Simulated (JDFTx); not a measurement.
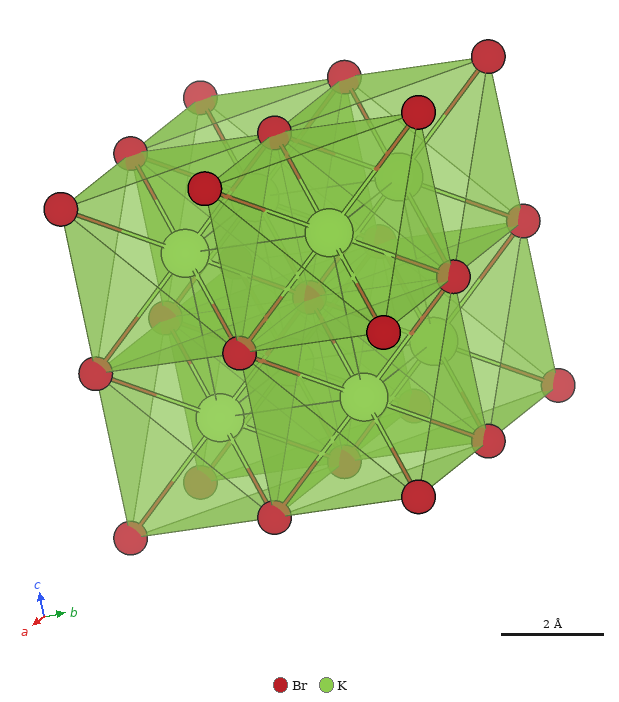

Fig. 1: The starting structure (polyhedral view of the cell of the calculation, seen slightly off an axis; polyhedra are completed across the faces of the cell).

## Run report: KBr, geometry relaxation

KBr (2 atoms in the cell), computed with Kohn-Sham DFT of a periodic cell, LDA, PseudoDojo-SR-LDA-0.4.1-standard, no spin polarisation (JDFTx 1.7.0 (patched build)).

The structure derives from an entry of the Crystallography Open Database. It belongs to a series of runs on one base structure; here: relaxed cell strained by -0.01 in Voigt component 4.

**The input**
```
lattice \
    0.0000000000     6.0186499992     6.0186499992 \
    5.9885567492    -0.0300932500     6.0186499992 \
    5.9885567492     6.0186499992    -0.0300932500
coords-type Lattice
ion Br     0.5000000000     0.5000000000     0.5000000000 1
ion K      0.0000000000     0.0000000000     0.0000000000 1

ion-species pseudo/Br.upf
ion-species pseudo/K.upf
elec-cutoff 36 288
elec-ex-corr lda-PW
kpoint-folding 6 6 6
elec-smearing Fermi 0.0018374661
elec-n-bands 14
electronic-SCF nIterations 100 energyDiffThreshold 1e-10
electronic-minimize nIterations 30 energyDiffThreshold 1e-7
forces-output-coords Cartesian
ionic-minimize nIterations 20 energyDiffThreshold 1e-8 knormThreshold 2e-5

dump-name run.$VAR
dump End Ecomponents EigStats BandEigs Kpoints Forces Stress
```

Launched with:
```bash
jdftx -c 1 -i KBr.in -o KBr.out
```

**The program's output**
```
*************** JDFTx 1.7.0 (patched build) ***************

Input parsed successfully to the following command list (including defaults):
[... the input with its defaults ...]

---------- Setting up symmetries ----------

Found 8 point-group symmetries of the bravais lattice
Found 8 space-group symmetries with basis
Applied RMS atom displacement 0 bohrs to make symmetries exact.

---------- Initializing the Grid ----------
R =
[            0      6.01865      6.01865  ]
[      5.98856   -0.0300932      6.01865  ]
[      5.98856      6.01865   -0.0300932  ]
unit cell volume = 436.03
G =
[  -0.521976   0.524599   0.524599  ]
[   0.521976  -0.519379   0.519379  ]
[   0.521976   0.519379  -0.519379  ]
Minimum fftbox size, Smin = [  68  68  68  ]
Chosen fftbox size, S = [  70  70  70  ]

---------- Initializing tighter grid for wavefunction operations ----------
R =
[            0      6.01865      6.01865  ]
[      5.98856   -0.0300932      6.01865  ]
[      5.98856      6.01865   -0.0300932  ]
unit cell volume = 436.03
G =
[  -0.521976   0.524599   0.524599  ]
[   0.521976  -0.519379   0.519379  ]
[   0.521976   0.519379  -0.519379  ]
Minimum fftbox size, Smin = [  48  48  48  ]
Chosen fftbox size, S = [  48  48  48  ]

---------- Exchange Correlation functional ----------
Initalized Slater LDA exchange.
Initalized Perdew-Wang LDA correlation.

---------- Setting up pseudopotentials ----------
Width of ionic core gaussian charges (only for fluid interactions / plotting) set to 0

Reading pseudopotential file 'pseudo/Br.upf':
  'Br' pseudopotential, 'SLA  PW   NOGX NOGC' functional
  Generated using ONCVPSP code by D. R. Hamann
  7 valence electrons, 2 orbitals, 6 projectors, 1001 radial grid points, with lMax = 2
    4S    l: 0   occupation:  2.0   eigenvalue: -0.746748
    4P    l: 1   occupation:  5.0   eigenvalue: -0.294086
  Core radius for overlap checks: 1.88 bohrs.

Reading pseudopotential file 'pseudo/K.upf':
  'K' pseudopotential, 'SLA  PW   NOGX NOGC' functional
  Generated using ONCVPSP code by D. R. Hamann
  9 valence electrons, 3 orbitals, 6 projectors, 1001 radial grid points, with lMax = 2
    3S    l: 0   occupation:  2.0   eigenvalue: -1.292907
    3P    l: 1   occupation:  6.0   eigenvalue: -0.692317
    4S    l: 0   occupation:  1.0   eigenvalue: -0.089219
  WARNING: large normalization error in atomic orbital 2s (integral: 0.983987).
  Core radius for overlap checks: 1.56 bohrs.

Initialized 2 species with 2 total atoms.

Folded 1 k-points by 6x6x6 to 216 k-points.

---------- Setting up k-points, bands, fillings ----------
Reduced to 46 k-points under symmetry.
Computing the number of bands and number of electrons
Calculating initial fillings.
nElectrons:  16.000000   nBands: 14   nStates: 46

----- Setting up reduced wavefunction bases (one per k-point) -----
average nbasis = 4498.116 , ideal nbasis = 4498.463

---------- Setting up ewald sum ----------
Optimum gaussian width for ewald sums = 2.732788 bohr.
Real space sum over 1331 unit cells with max indices [  5  5  5  ]
Reciprocal space sum over 2197 terms with max indices [  6  6  6  ]

---------- Allocating electronic variables ----------
Initializing wave functions:  linear combination of atomic orbitals
Note: number of bands (14) exceeds available atomic orbitals (9)
Br pseudo-atom occupations:   s ( 2 )  p ( 5 )
K pseudo-atom occupations:   s ( 2 1 )  p ( 6 )
	FillingsUpdate:  mu: +0.174379734  nElectrons: 16.000000
LCAOMinimize: Iter:   0  F: -42.1607606171593403  |grad|_K:  1.651e-03  alpha:  1.000e+00
	FillingsUpdate:  mu: +0.148092290  nElectrons: 16.000000
LCAOMinimize: Iter:   1  F: -42.1699076706116500  |grad|_K:  2.192e-05  alpha:  6.872e-01  linmin:  1.195e-01  cgtest: -3.763e-01
	FillingsUpdate:  mu: +0.148031478  nElectrons: 16.000000
LCAOMinimize: Iter:   2  F: -42.1699091921564104  |grad|_K:  9.814e-06  alpha:  8.261e-01  linmin:  7.535e-04  cgtest:  4.265e-01
	FillingsUpdate:  mu: +0.148180625  nElectrons: 16.000000
LCAOMinimize: Iter:   3  F: -42.1699094801656216  |grad|_K:  3.522e-07  alpha:  6.635e-01  linmin: -1.392e-03  cgtest:  4.010e-03
	FillingsUpdate:  mu: +0.148180062  nElectrons: 16.000000
LCAOMinimize: Iter:   4  F: -42.1699094807109987  |grad|_K:  1.924e-08  alpha:  9.751e-01  linmin:  5.604e-04  cgtest: -5.870e-03
LCAOMinimize: Converged (|Delta F|<1.000000e-06 for 2 iters).

-------- Electronic minimization -----------
Will mix electronic density at each iteration.
	FillingsUpdate:  mu: +0.148180062  nElectrons: 16.000000
	FillingsUpdate:  mu: +0.144929549  nElectrons: 16.000000
SCF: Cycle:  0   F: -42.187944329409717   dF: -1.803e-02   |Residual|: 7.210e-02   |deigs|: 1.564e-01
	FillingsUpdate:  mu: +0.126508439  nElectrons: 16.000000
SCF: Cycle:  1   F: -42.198262543449502   dF: -1.032e-02   |Residual|: 2.243e-02   |deigs|: 1.772e-02
	FillingsUpdate:  mu: +0.100000000  nElectrons: 16.000000
SCF: Cycle:  2   F: -42.199834229203162   dF: -1.572e-03   |Residual|: 5.591e-03   |deigs|: 7.309e-03
	FillingsUpdate:  mu: +0.100000000  nElectrons: 16.000000
SCF: Cycle:  3   F: -42.199947249817377   dF: -1.130e-04   |Residual|: 8.330e-04   |deigs|: 2.532e-03
	FillingsUpdate:  mu: +0.100000000  nElectrons: 16.000000
SCF: Cycle:  4   F: -42.199972321431339   dF: -2.507e-05   |Residual|: 4.314e-04   |deigs|: 1.246e-03
	FillingsUpdate:  mu: +0.100000000  nElectrons: 16.000000
SCF: Cycle:  5   F: -42.199978440987486   dF: -6.120e-06   |Residual|: 1.255e-04   |deigs|: 6.011e-04
	FillingsUpdate:  mu: +0.100000000  nElectrons: 16.000000
SCF: Cycle:  6   F: -42.199980130271520   dF: -1.689e-06   |Residual|: 6.023e-05   |deigs|: 4.081e-04
	FillingsUpdate:  mu: +0.100000000  nElectrons: 16.000000
SCF: Cycle:  7   F: -42.199981299037027   dF: -1.169e-06   |Residual|: 4.161e-05   |deigs|: 4.227e-04
	FillingsUpdate:  mu: +0.100000000  nElectrons: 16.000000
SCF: Cycle:  8   F: -42.199981604173303   dF: -3.051e-07   |Residual|: 2.048e-05   |deigs|: 2.909e-04
	FillingsUpdate:  mu: +0.100000000  nElectrons: 16.000000
SCF: Cycle:  9   F: -42.199981822124570   dF: -2.180e-07   |Residual|: 8.033e-06   |deigs|: 3.625e-04
	FillingsUpdate:  mu: +0.100000000  nElectrons: 16.000000
SCF: Cycle: 10   F: -42.199981880583763   dF: -5.846e-08   |Residual|: 6.099e-06   |deigs|: 1.779e-04
	FillingsUpdate:  mu: +0.100000000  nElectrons: 16.000000
SCF: Cycle: 11   F: -42.199981924681616   dF: -4.410e-08   |Residual|: 6.616e-06   |deigs|: 2.041e-04
	FillingsUpdate:  mu: +0.100000000  nElectrons: 16.000000
SCF: Cycle: 12   F: -42.199981937450843   dF: -1.277e-08   |Residual|: 2.295e-06   |deigs|: 1.019e-04
	FillingsUpdate:  mu: +0.100000000  nElectrons: 16.000000
SCF: Cycle: 13   F: -42.199981945859328   dF: -8.408e-09   |Residual|: 2.057e-06   |deigs|: 1.108e-04
	FillingsUpdate:  mu: +0.100000000  nElectrons: 16.000000
SCF: Cycle: 14   F: -42.199981948657083   dF: -2.798e-09   |Residual|: 2.753e-06   |deigs|: 5.882e-05
	FillingsUpdate:  mu: +0.100000000  nElectrons: 16.000000
SCF: Cycle: 15   F: -42.199981950311333   dF: -1.654e-09   |Residual|: 3.834e-06   |deigs|: 6.753e-05
	FillingsUpdate:  mu: +0.100000000  nElectrons: 16.000000
SCF: Cycle: 16   F: -42.199981950915046   dF: -6.037e-10   |Residual|: 3.953e-06   |deigs|: 5.720e-05
	FillingsUpdate:  mu: +0.100000000  nElectrons: 16.000000
SCF: Cycle: 17   F: -42.199981951273941   dF: -3.589e-10   |Residual|: 3.294e-06   |deigs|: 6.026e-05
	FillingsUpdate:  mu: +0.100000000  nElectrons: 16.000000
SCF: Cycle: 18   F: -42.199981951421819   dF: -1.479e-10   |Residual|: 5.025e-07   |deigs|: 4.756e-05
	FillingsUpdate:  mu: +0.100000000  nElectrons: 16.000000
SCF: Cycle: 19   F: -42.199981951490436   dF: -6.862e-11   |Residual|: 1.193e-06   |deigs|: 3.694e-05
	FillingsUpdate:  mu: +0.100000000  nElectrons: 16.000000
SCF: Cycle: 20   F: -42.199981951524649   dF: -3.421e-11   |Residual|: 1.144e-06   |deigs|: 4.755e-05
SCF: Converged (|Delta E|<1.000000e-10 for 2 iters).

Setting wave functions to eigenvectors of Hamiltonian

# Stress tensor in Cartesian coordinates [Eh/a0^3]:
[  1.89083e-07            0            0  ]
[            0   1.6774e-07 -1.72173e-06  ]
[            0 -1.72173e-06   1.6774e-07  ]

# Ionic positions in lattice coordinates:
ion Br   0.500000000000000   0.500000000000000   0.500000000000000 1
ion K   0.000000000000000   0.000000000000000   0.000000000000000 1

# Forces in Cartesian coordinates:
force Br   0.000000000000000   0.000000000000000  -0.000000000000000 1
force K   0.000000000000000   0.000000000000000  -0.000000000000000 1

# Energy components:
   Eewald =      -30.4615025035278713
       EH =        9.0165576315189853
     Eloc =      -34.2579844329446814
      Enl =        6.5980692649217785
      Exc =      -11.4374701687008002
 Exc_core =        3.6333349957793724
       KE =       14.7090132614292148
-------------------------------------
     Etot =      -42.1999819515240091
       TS =        0.0000000000006395
-------------------------------------
        F =      -42.1999819515246486

IonicMinimize: Iter:   0  F: -42.199981951524649  |grad|_K:  0.000e+00
IonicMinimize: Converged (|grad|_K<2.000000e-05).

#--- Lowdin population analysis ---
# oxidation-state Br -0.637
# oxidation-state K +0.699

Dumping 'run.eigStats' ...
	eMin: -0.942421 at state 0 ( [ +0.000000 +0.000000 +0.000000 ] spin 0 )
	HOMO: +0.059780 at state 0 ( [ +0.000000 +0.000000 +0.000000 ] spin 0 )
	mu  : +0.100000
	LUMO: +0.218251 at state 0 ( [ +0.000000 +0.000000 +0.000000 ] spin 0 )
	eMax: +0.482523 at state 24 ( [ +0.166667 +0.500000 -0.333333 ] spin 0 )
	HOMO-LUMO gap: +0.158470
	Optical gap  : +0.158470 at state 0 ( [ +0.000000 +0.000000 +0.000000 ] spin 0 )
Done!
```

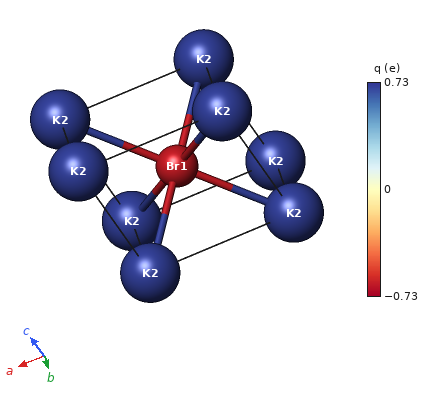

Fig. 2: Löwdin charges, as the colour of each atom (ball-and-stick view of the cell of the calculation, seen at an oblique angle; atoms are numbered from 1 in the order of the input). By element: Br −0.64 and K +0.70 e.

**Summary**

- outcome: converged
- space group (tolerance 0.01 Å): Immm (71)
- electrons treated: 16
- free energy: −1148.3200 eV
- gap on the k-point mesh: 4.31 eV
- pressure: −0.01 GPa
- final volume: 64.61 Å³
- largest force (length of the vector): under 0.001 eV/Å
- hardware: 1 thread of AMD EPYC (Zen 5), 16 GiB of memory available, shared host
- wall time: 95 s
- peak memory: 0.22 GiB

**Notes**

Notes on the run: WARNING: large normalization error in atomic orbital 2s (integral: 0.983987).
